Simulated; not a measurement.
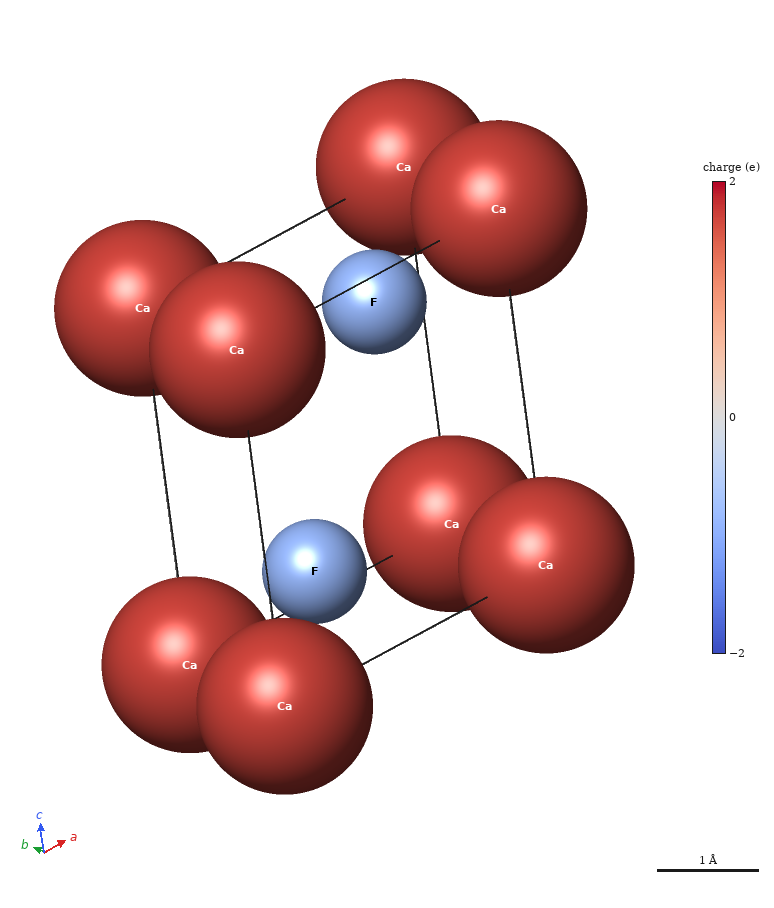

A spheres-only rendering, viewed slightly off an axis. The outline marks the simulation cell. The atoms of this CaF₂ cell are coloured by their Bader charge.

Setup: DFT, PAW plane waves, r2SCAN; E_cut = 500 eV, the zone sampled with 8×8×8 points, Gaussian smearing of 0.04 eV, no spin polarisation.

### Give the charges by element.

Most positive: Ca; most negative: F. Charges: about Ca +1.7 e; F -0.8 e.

The model is a measured structure from the Crystallography Open Database, scaled to 101.6 % of the listed volume; its atoms and cell weren't optimised. It went into a calculation with the program.

The run behind this (3 atoms in its input) took 13 s on one thread (processor not recorded). The program was a development build.
